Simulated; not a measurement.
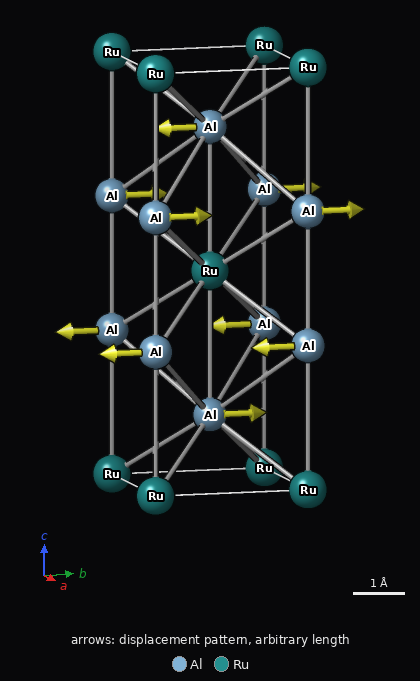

Normal modes of crystalline Al2Ru, at the zone centre. The optical levels lie at 250, 261 (×2), 330 (×2), 443 cm⁻¹. One mode is drawn. The yellow arrows give the relative displacements of the atoms. The picture is a ball-and-stick view of the conventional cell (2 times the calculation's cell), seen slightly off an axis. Lengths and directions refer to the drawn axes.

Theory: DFT PBEsol, scalar-relativistic, plane waves, PAW. Settings: plane-wave cutoff 420 eV; k-point mesh 18 × 18 × 18; occupations fermi dirac; smearing width 0.15 eV; no spin polarisation.

The frequencies depend somewhat on the k-mesh and the smearing.

### To which level does it belong?

The level at 330 cm⁻¹. This is the E_g mode (doubly degenerate; one member of the set is drawn), optical level 3 of 4, counted from below, Raman-active by symmetry. The Ru atoms stay at rest; atoms of one kind move against one another, with no net shift of their sublattice.

A run of the PBEsol phonon calculation behind this took 4.3 min of wall time on one thread of Arm Neoverse V2, with a peak memory of 1.7 GiB. The host was shared, so the time is rough. The program was a development build.
